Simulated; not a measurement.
Run report: Tl8Cl7, nudged elastic band (part 2 of 2)

The same run, continued: Tl8Cl7 (defect cell, 15 atoms in the cell); DFT with PBE, PAW plane waves, no spin polarisation; cutoff 420 eV, 2×2×2 k-mesh, cold smearing of 0.15 eV. The structure derives from an entry of the Crystallography Open Database.

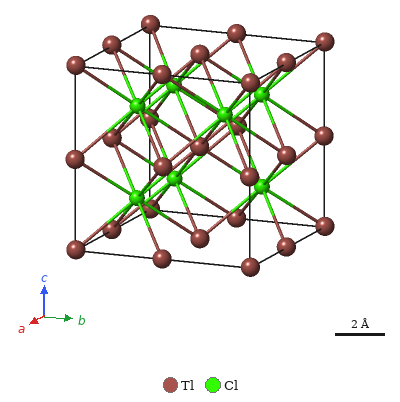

**Figure 1.** The input geometry (ball-and-stick view of the cell of the calculation, seen slightly off an axis).

## Output, continued
```
  k-point 0: bands = ["-9.3493", "-9.2542", "-9.0895", "-8.9585", "-8.9442", "-8.8450", "-8.7762", "-5.4918", "-5.4705", "-5.4635", "-5.4632", "-5.4118", "-5.4116", "-5.3833", "-5.3720", "-5.3701", "-5.3630", "-5.3474", "-5.3470", "-5.3403", "-5.3395", "-5.3307", "-5.3303", "-5.3296", "-5.3236", "-5.3039", "-5.2774", "-5.2773", "-5.2725", "-5.2510", "-5.2263", "-5.2262", "-5.2156", "-5.2096", "-5.1982", "-5.1981", "-5.1907", "-5.1503", "-5.1477", "-5.1476", "-5.1361", "-5.1343", "-5.1140", "-5.0975", "-5.0970", "-5.0970", "-5.0111", "-0.8525", "-0.8517", "-0.7748", "-0.1937", "0.7294", "0.7313", "1.1581", "1.6797", "1.7698", "1.7722", "1.7770", "1.7786", "1.9990", "2.2756", "2.6750", "2.8496", "2.8497", "2.9484", "2.9489", "3.0893", "3.1298", "3.1304", "3.3545", "3.3547", "3.4183", "3.4674", "3.8395", "4.2974", "4.2987", "6.3439", "6.5148", "6.5618", "7.1898", "7.6714", "7.6716", "8.2280", "8.6312", "8.6313", "9.1902", "9.3005", "9.3008", "11.0181", "11.0186", "11.0447", "11.0591"]
  k-point 1: bands = ["-9.2988", "-9.2827", "-9.0761", "-8.9736", "-8.9548", "-8.8283", "-8.8090", "-5.4726", "-5.4685", "-5.4076", "-5.4067", "-5.4066", "-5.4038", "-5.4016", "-5.3756", "-5.3677", "-5.3601", "-5.3587", "-5.3554", "-5.3444", "-5.3290", "-5.3238", "-5.3221", "-5.3199", "-5.3095", "-5.3041", "-5.2888", "-5.2871", "-5.2804", "-5.2625", "-5.2296", "-5.2256", "-5.2252", "-5.2151", "-5.2093", "-5.2000", "-5.1660", "-5.1584", "-5.1554", "-5.1542", "-5.1526", "-5.1456", "-5.1373", "-5.1182", "-5.0916", "-5.0828", "-5.0488", "-0.7565", "-0.6199", "-0.4576", "-0.2947", "-0.0830", "0.2558", "1.1630", "1.4102", "1.6361", "1.9056", "2.0992", "2.1833", "2.3353", "2.6088", "2.6472", "2.7401", "2.9852", "3.0285", "3.0803", "3.0843", "3.1382", "3.2301", "3.3546", "3.3822", "3.4400", "3.4415", "3.5061", "3.7304", "3.7563", "7.1872", "7.2894", "7.5632", "7.5723", "7.8657", "7.9915", "8.2407", "8.3541", "8.7589", "8.7960", "9.0818", "9.1385", "9.8304", "9.9476", "9.9522", "10.7211"]
  k-point 2: bands = ["-9.2988", "-9.2827", "-9.0761", "-8.9737", "-8.9547", "-8.8284", "-8.8089", "-5.4726", "-5.4684", "-5.4074", "-5.4069", "-5.4066", "-5.4038", "-5.4016", "-5.3756", "-5.3678", "-5.3601", "-5.3587", "-5.3554", "-5.3444", "-5.3291", "-5.3237", "-5.3222", "-5.3198", "-5.3095", "-5.3041", "-5.2888", "-5.2872", "-5.2804", "-5.2625", "-5.2296", "-5.2257", "-5.2252", "-5.2150", "-5.2093", "-5.2001", "-5.1661", "-5.1583", "-5.1554", "-5.1537", "-5.1531", "-5.1457", "-5.1372", "-5.1182", "-5.0916", "-5.0828", "-5.0488", "-0.7566", "-0.6199", "-0.4576", "-0.2947", "-0.0831", "0.2559", "1.1629", "1.4102", "1.6361", "1.9057", "2.0992", "2.1834", "2.3353", "2.6087", "2.6471", "2.7401", "2.9849", "3.0286", "3.0804", "3.0843", "3.1383", "3.2302", "3.3547", "3.3821", "3.4400", "3.4415", "3.5061", "3.7304", "3.7562", "7.1872", "7.2892", "7.5632", "7.5723", "7.8656", "7.9916", "8.2409", "8.3540", "8.7589", "8.7959", "9.0818", "9.1383", "9.8306", "9.9473", "9.9527", "10.7212"]
  k-point 7: bands = ["-9.2771", "-9.2440", "-9.0959", "-8.9155", "-8.9154", "-8.8941", "-8.8941", "-5.3830", "-5.3821", "-5.3773", "-5.3761", "-5.3746", "-5.3737", "-5.3638", "-5.3596", "-5.3593", "-5.3588", "-5.3571", "-5.3491", "-5.3481", "-5.3401", "-5.3340", "-5.3334", "-5.3326", "-5.3259", "-5.3156", "-5.3146", "-5.3028", "-5.2687", "-5.2686", "-5.2619", "-5.2330", "-5.2264", "-5.2112", "-5.2111", "-5.1962", "-5.1961", "-5.1904", "-5.1688", "-5.1648", "-5.1641", "-5.1590", "-5.1588", "-5.1495", "-5.1494", "-5.0923", "-5.0445", "-0.4450", "-0.2271", "-0.2257", "-0.1664", "-0.0728", "-0.0390", "-0.0384", "0.6961", "2.1214", "2.2186", "2.2193", "2.4591", "2.4594", "2.5689", "2.5738", "2.5877", "2.6638", "2.7089", "2.7462", "2.7467", "2.7690", "3.4107", "3.4122", "3.5432", "3.5506", "3.8220", "3.8496", "3.9903", "3.9908", "7.8305", "8.3882", "8.3902", "8.5803", "8.5821", "8.6285", "8.6920", "8.7356", "9.2704", "9.3334", "9.3553", "9.3865", "9.3868", "9.5333", "9.5891", "9.5905"]
this run last wrote the band of iteration 4 to [file]
--- NEB band (5 images, 4 band iterations, 108 SCF iterations, 36 more in tests of the images' electronic states and relaxations of end points) ---
  forward barrier  = 0.146700 eV
  backward barrier = 0.146723 eV
  lagrangian_above_aufbau_ev (what the smearing adds, to first order; not taken off the barriers): saddle image +0.004152 eV, end points -0.022941 and -0.023085 eV
  climbing image's point = of an order that was not read
  energies are F+E_penalty+E_count in eV, relative to image 0
  image     s (Å)  Δ vs image 0  max|band force component| (eV/Å)
      0    0.0000      0.000000                                 —
      1    0.9737      0.050196                          1.414e-2
  *   2    1.9475      0.146700                          5.898e-3
      3    2.9249      0.049803                          1.584e-2
      4    3.9024     -0.000023                                 —
  climbing-image geometry (image 2):
  cell:  # Å, volume = 464.6571 Å³
    - [7.745406, 0.0, 0.0]
    - [0.0, 7.745406, 0.0]
    - [0.0, 0.0, 7.745406]
  atoms:
    - { symbol: Tl, position: [0.0011734003924310443, -0.0014521092469358646, 0.0007676477472572205] }
    - { symbol: Cl, position: [0.2462442715895383, 0.24942119012143465, 0.2512952347774323] }
    - { symbol: Tl, position: [-0.00018078142434976036, -0.0005501947670818297, 0.5001979055362497] }
    - { symbol: Cl, position: [0.22233753333404366, 0.24858124909373308, 0.7511891454803286] }
    - { symbol: Tl, position: [-0.0011214818868080932, 0.49904318071457504, 0.0017582434518627638] }
    - { symbol: Cl, position: [0.5001051451084992, 0.7485416338362713, 0.25116555739357976] }
    - { symbol: Tl, position: [0.00021074828845663482, 0.49980200235091643, 0.5015388271948507] }
    - { symbol: Cl, position: [0.24620037369599346, 0.748376869129129, 0.7511173622453133] }
    - { symbol: Tl, position: [0.5011138589399972, 0.019334564715317866, -0.018894496540987387] }
    - { symbol: Cl, position: [0.7542492844735605, 0.24802843410135542, 0.2512001118578044] }
    - { symbol: Tl, position: [0.49980641583997026, 0.01846758529607018, 0.5222722383441263] }
    - { symbol: Cl, position: [0.7781067414677661, 0.24885933087235043, 0.751175727875706] }
    - { symbol: Tl, position: [0.49894219203018125, 0.4782986051392695, -0.019969512360237255] }
    - { symbol: Tl, position: [0.5002834617507607, 0.4773382262938803, 0.5209825368676726] }
    - { symbol: Cl, position: [0.7542571563999597, 0.7489474423497147, 0.7514536251290416] }
```

## The last band as extended XYZ (Å, eV, eV/Å)
```
15
Lattice="7.7454 0.0000 0.0000 0.0000 7.7454 0.0000 0.0000 0.0000 7.7454" Properties=species:S:1:pos:R:3:forces:R:3 image=0 energy=-99122.69031
Tl    0.0376    0.0197   -0.0259    0.0000  -0.0026   0.0015
Cl    1.9390    1.9279    1.9468    0.0007  -0.0014   0.0016
Tl    0.0297    0.0267    3.9071   -0.0002   0.0004  -0.0006
Cl    1.9395    1.9256    5.8188   -0.0008   0.0001  -0.0020
Tl    0.0185    3.8297   -0.0214    0.0022  -0.0006   0.0023
Cl    1.9406    5.7975    1.9462    0.0004   0.0021  -0.0022
Tl    0.0294    3.8415    3.9121    0.0030  -0.0014  -0.0027
Cl    1.9369    5.7920    5.8166    0.0027   0.0020   0.0009
Tl    3.8483    0.0268   -0.0230    0.0005   0.0014   0.0025
Cl    5.8130    1.9110    1.9455   -0.0036  -0.0002  -0.0014
Tl    3.8421    0.0111    3.9127    0.0000   0.0040  -0.0017
Cl    5.8124    1.9268    5.8151   -0.0011  -0.0004   0.0021
Tl    3.8324    3.8401   -0.0215    0.0012  -0.0008   0.0012
Tl    3.8472    3.8299    3.9092   -0.0003  -0.0036  -0.0010
Cl    5.8140    5.7984    5.8293   -0.0047   0.0012  -0.0004
15
Lattice="7.7454 0.0000 0.0000 0.0000 7.7454 0.0000 0.0000 0.0000 7.7454" Properties=species:S:1:pos:R:3:forces:R:3 image=1 energy=-99122.64012
Tl    0.0173   -0.0160    0.0093    0.0088   0.0019  -0.0027
Cl    1.9038    1.9290    1.9472    0.0048  -0.0010  -0.0003
Tl    0.0086   -0.0070    3.8727    0.0099   0.0024   0.0037
Cl    1.8175    1.9251    5.8179    0.0288   0.0004  -0.0004
Tl    0.0016    3.8651    0.0143    0.0113  -0.0042  -0.0021
Cl    2.8827    5.7997    1.9454   -0.1155   0.0004  -0.0005
Tl    0.0116    3.8734    3.8805    0.0096  -0.0033   0.0026
Cl    1.9034    5.7945    5.8174    0.0052   0.0008   0.0000
Tl    3.8657    0.1056   -0.1007    0.0042  -0.0072   0.0086
Cl    5.8290    1.9186    1.9454   -0.0035   0.0019  -0.0003
Tl    3.8576    0.0972    3.9971    0.0061  -0.0077  -0.0066
Cl    6.0074    1.9268    5.8179    0.0198  -0.0001   0.0000
Tl    3.8510    3.7540   -0.1070    0.0081   0.0078   0.0071
Tl    3.8608    3.7452    3.9893    0.0061   0.0079  -0.0078
Cl    5.8291    5.7994    5.8220   -0.0037   0.0000  -0.0012
15
Lattice="7.7454 0.0000 0.0000 0.0000 7.7454 0.0000 0.0000 0.0000 7.7454" Properties=species:S:1:pos:R:3:forces:R:3 image=2 energy=-99122.54361
Tl    0.0091   -0.0112    0.0059   -0.0010   0.0024  -0.0030
Cl    1.9073    1.9319    1.9464    0.0028  -0.0018  -0.0003
Tl   -0.0014   -0.0043    3.8742    0.0010   0.0028   0.0039
Cl    1.7221    1.9254    5.8183   -0.0059   0.0005  -0.0006
Tl   -0.0087    3.8653    0.0136    0.0025  -0.0046  -0.0025
Cl    3.8735    5.7978    1.9454    0.0000  -0.0007  -0.0004
Tl    0.0016    3.8712    3.8846    0.0004  -0.0034   0.0030
Cl    1.9069    5.7965    5.8177    0.0032   0.0007   0.0000
Tl    3.8813    0.1498   -0.1463   -0.0015  -0.0006   0.0029
Cl    5.8420    1.9211    1.9456   -0.0044   0.0021  -0.0004
Tl    3.8712    0.1430    4.0452    0.0006  -0.0033  -0.0019
Cl    6.0268    1.9275    5.8182    0.0034  -0.0007   0.0000
Tl    3.8645    3.7046   -0.1547    0.0028   0.0044   0.0028
Tl    3.8749    3.6972    4.0352    0.0007   0.0021  -0.0023
Cl    5.8420    5.8009    5.8203   -0.0045   0.0001  -0.0011
15
Lattice="7.7454 0.0000 0.0000 0.0000 7.7454 0.0000 0.0000 0.0000 7.7454" Properties=species:S:1:pos:R:3:forces:R:3 image=3 energy=-99122.64051
Tl    0.0016   -0.0108    0.0067   -0.0098   0.0028  -0.0030
Cl    1.9201    1.9347    1.9459    0.0020  -0.0016  -0.0004
Tl   -0.0118   -0.0072    3.8706   -0.0081   0.0031   0.0035
Cl    1.7415    1.9262    5.8184   -0.0215  -0.0001  -0.0004
Tl   -0.0206    3.8705    0.0183   -0.0075  -0.0035  -0.0023
Cl    4.8678    5.7962    1.9458    0.1146  -0.0023  -0.0004
Tl   -0.0085    3.8738    3.8835   -0.0089  -0.0032   0.0029
Cl    1.9198    5.7979    5.8184    0.0025   0.0004  -0.0001
Tl    3.8974    0.0994   -0.0981   -0.0073  -0.0052   0.0071
Cl    5.8453    1.9234    1.9460   -0.0064   0.0013  -0.0003
Tl    3.8849    0.0954    3.9992   -0.0047  -0.0087  -0.0079
Cl    5.9307    1.9275    5.8182   -0.0309  -0.0006  -0.0001
Tl    3.8771    3.7485   -0.1086   -0.0025   0.0101   0.0089
Tl    3.8886    3.7435    3.9874   -0.0051   0.0075  -0.0068
Cl    5.8455    5.8035    5.8190   -0.0066   0.0000  -0.0007
15
Lattice="7.7454 0.0000 0.0000 0.0000 7.7454 0.0000 0.0000 0.0000 7.7454" Properties=species:S:1:pos:R:3:forces:R:3 image=4 energy=-99122.69034
Tl   -0.0127    0.0250   -0.0269   -0.0007   0.0013  -0.0009
Cl    1.9383    1.9451    1.9455   -0.0004  -0.0017  -0.0006
Tl   -0.0319    0.0257    3.9021   -0.0018   0.0005  -0.0001
Cl    1.9411    1.9270    5.8184   -0.0018  -0.0025  -0.0001
Tl   -0.0456    3.8392   -0.0151   -0.0004  -0.0012   0.0022
Cl    5.8139    5.7995    1.9464   -0.0001   0.0004  -0.0013
Tl   -0.0305    3.8400    3.9196    0.0011  -0.0017  -0.0012
Cl    1.9353    5.7988    5.8197    0.0027   0.0015   0.0001
Tl    3.9173    0.0092   -0.0118    0.0015   0.0015   0.0017
Cl    5.8100    1.9237    1.9463   -0.0012   0.0011  -0.0003
Tl    3.8960    0.0142    3.9199    0.0022   0.0003  -0.0013
Cl    5.8119    1.9277    5.8191   -0.0014  -0.0024  -0.0007
Tl    3.8875    3.8236   -0.0326    0.0013  -0.0001   0.0038
Tl    3.9037    3.8274    3.9045    0.0016  -0.0001  -0.0031
Cl    5.8113    5.8024    5.8167   -0.0027   0.0029   0.0018
```

The run was set up as follows.

## Input file
```yaml
crystal:
  lattice:
    - [7.745406, 0.0, 0.0]
    - [0.0, 7.745406, 0.0]
    - [0.0, 0.0, 7.745406]
  atoms:
    - { symbol: Tl, position: [-0.00074022, 0.00290139, 0.00468824] }
    - { symbol: Cl, position: [0.25302965, 0.24949094, 0.24845048] }
    - { symbol: Tl, position: [0.00072731, -0.00144622, 0.4947797] }
    - { symbol: Cl, position: [0.25264429, 0.24686087, 0.75227356] }
    - { symbol: Tl, position: [-0.00224574, 0.4959992, 0.00160813] }
    - { symbol: Cl, position: [0.24969448, 0.74883456, 0.25078886] }
    - { symbol: Tl, position: [-0.00201987, 0.50044043, 0.50133578] }
    - { symbol: Cl, position: [0.25244484, 0.74969359, 0.75087107] }
    - { symbol: Tl, position: [0.50400094, -0.00283139, 0.0043175] }
    - { symbol: Cl, position: [0.74847472, 0.24523129, 0.25244139] }
    - { symbol: Tl, position: [0.49793464, -0.00347816, 0.49931101] }
    - { symbol: Cl, position: [0.7501721, 0.24968661, 0.75235117] }
    - { symbol: Tl, position: [0.49588709, 0.49845683, -8.69e-06] }
    - { symbol: Tl, position: [0.50058973, 0.49896713, 0.50070244] }
    - { symbol: Cl, position: [0.75164729, 0.75068999, 0.75308461] }
kpoints:
  mp_grid: { grid: [2, 2, 2] }
magnetization:
  spin_polarized: false
scf:
  occupations: { method: cold, width: 0.15 }
hamiltonian:
  pseudopotentials: { kind: paw }
  xc: pbe
basis:
  ecutwfc: 420
neb:
  images: 3
  relax_end_points: true
  climbing: true
  f_tol: 0.05
  max_iterations: 40
  order_check: false
  final_atoms:
    - { symbol: Tl, position: [-0.00074022, 0.00290139, 0.00468824] }
    - { symbol: Cl, position: [0.25302965, 0.24949094, 0.24845048] }
    - { symbol: Tl, position: [0.00072731, -0.00144622, 0.4947797] }
    - { symbol: Cl, position: [0.25264429, 0.24686087, 0.75227356] }
    - { symbol: Tl, position: [-0.00224574, 0.4959992, 0.00160813] }
    - { symbol: Cl, position: [0.74866862, 0.75191646, 0.25129867] }
    - { symbol: Tl, position: [-0.00201987, 0.50044043, 0.50133578] }
    - { symbol: Cl, position: [0.25244484, 0.74969359, 0.75087107] }
    - { symbol: Tl, position: [0.50400094, -0.00283139, 0.0043175] }
    - { symbol: Cl, position: [0.74847472, 0.24523129, 0.25244139] }
    - { symbol: Tl, position: [0.49793464, -0.00347816, 0.49931101] }
    - { symbol: Cl, position: [0.7501721, 0.24968661, 0.75235117] }
    - { symbol: Tl, position: [0.49588709, 0.49845683, -8.69e-06] }
    - { symbol: Tl, position: [0.50058973, 0.49896713, 0.50070244] }
    - { symbol: Cl, position: [0.75164729, 0.75068999, 0.75308461] }
```

Launch command:
```bash
dft run input.yaml --threads 4 --pin off --max-ram 8192MiB --backend cpu --events-out ev --progress --plain --runs-dir out
```

## Key numbers

| quantity | value |
| --- | --- |
| outcome | converged |
| highest image above the start | 0.147 eV |
| highest image above the end | 0.147 eV |
| electrons treated | 153 |
| hardware | 4 threads of Arm Neoverse V2, 24 GiB of memory available, shared host |
| wall time | 95 s (CPU time 5.3 min) |
| peak memory | 1.9 GiB |

## Remarks

Spin–orbit coupling is left out, which matters for Tl. The cell holds an odd number of electrons but the run has no spin polarisation. Whether the highest image is a saddle point, and of what order, was not checked.
